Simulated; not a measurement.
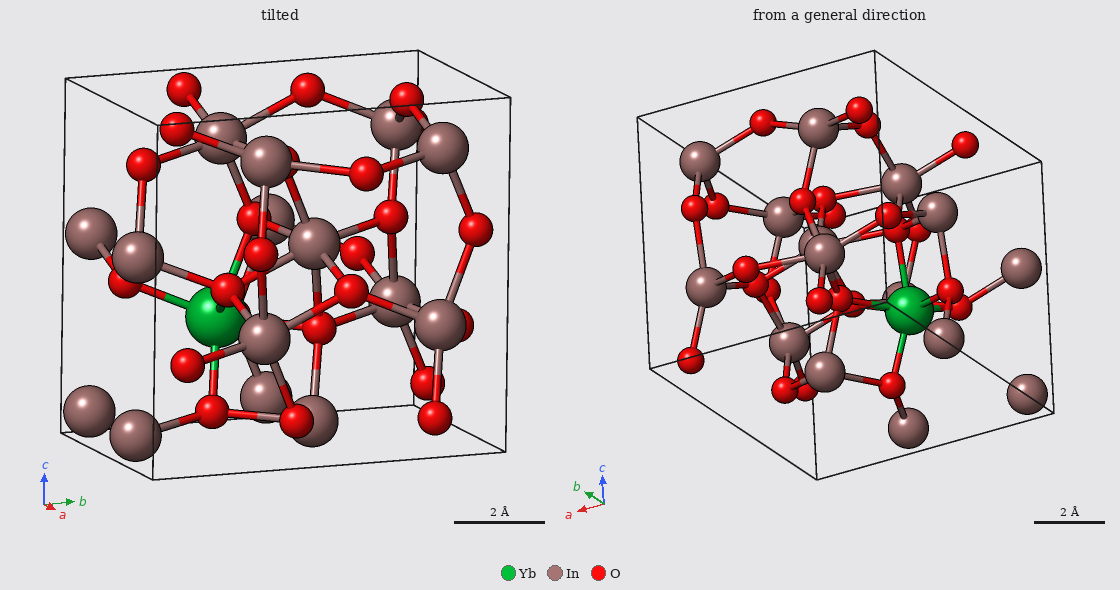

Crystal structure, ball-and-stick style, seen slightly off an axis and from a general direction. One supercell is framed, with atoms on its boundary repeated. The host is In2O3, in a cell of 40 sites, and the cell carries a charge of -1.

> What imperfection does the supercell contain?

Ytterbium on an indium site (a substitutional impurity). It is bonded to six O at about 2.2 to 2.4 Å.

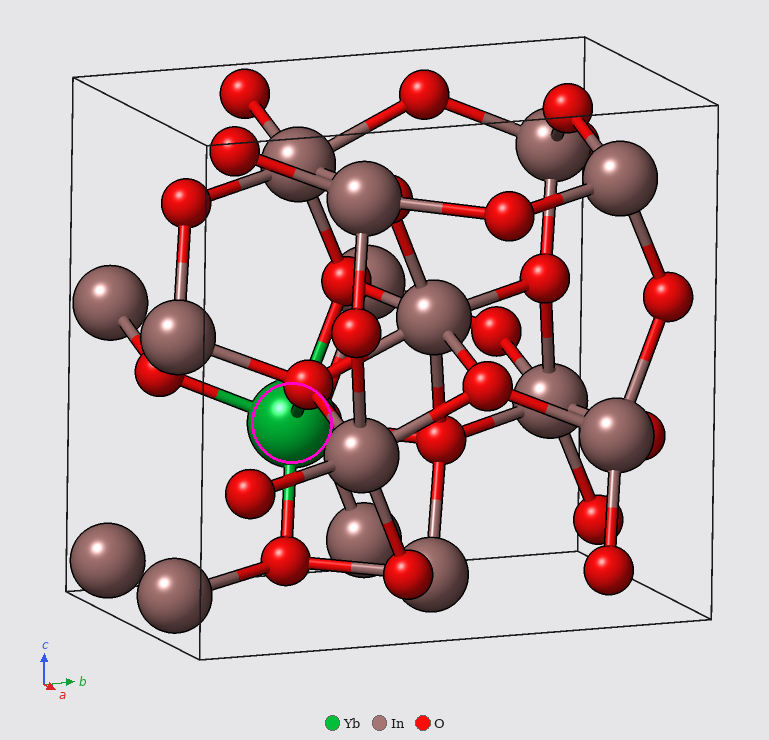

The same cell with a ring at the defect's site.

The atoms were relaxed in the host's cell with DFT PBE+U, scalar-relativistic, plane waves, PAW.

The PBE+U relaxation behind this (40 atoms in its input) needed 3.5 min on 8 threads of Arm Neoverse V1, with a peak memory of 2.6 GiB. The machine was shared, and the program was a development build.
